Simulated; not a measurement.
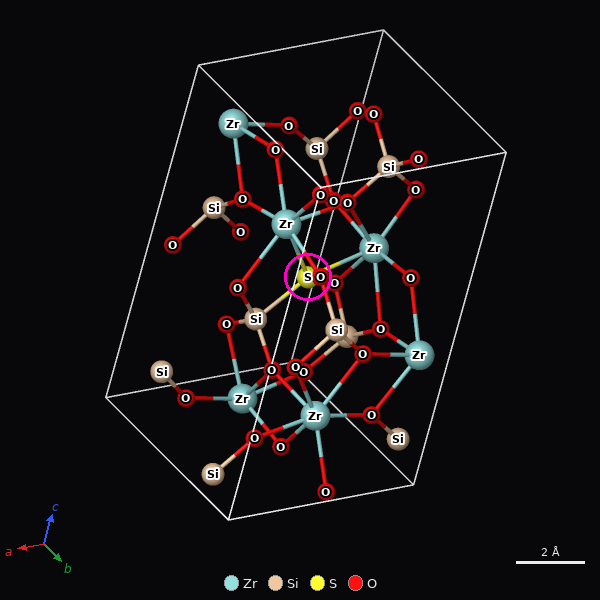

A ball-and-stick rendering, viewed from a general direction. The lines enclose the supercell; boundary atoms appear with their images. The host is ZrSiO4, in a cell of 36 sites, and the cell is neutral. A ring marks the defect's site.

> Which defect is modelled here, and what are its neighbours?

Sulfur on an oxygen site (a substitutional impurity). It is bonded to two Zr and one Si (about 2.3 to 2.5 Å to Zr, 2.0 Å to Si). Some metal-metal contacts may not be counted.

The atoms were relaxed in the host's cell with the program, DFT PBE, scalar-relativistic, plane waves, PAW.

Cost: the PBE relaxation behind this (36 atoms in its input) needed 49 s on 8 threads of Arm Neoverse V1, with a peak memory of 2 GiB. The machine was shared, and the program was a development build.
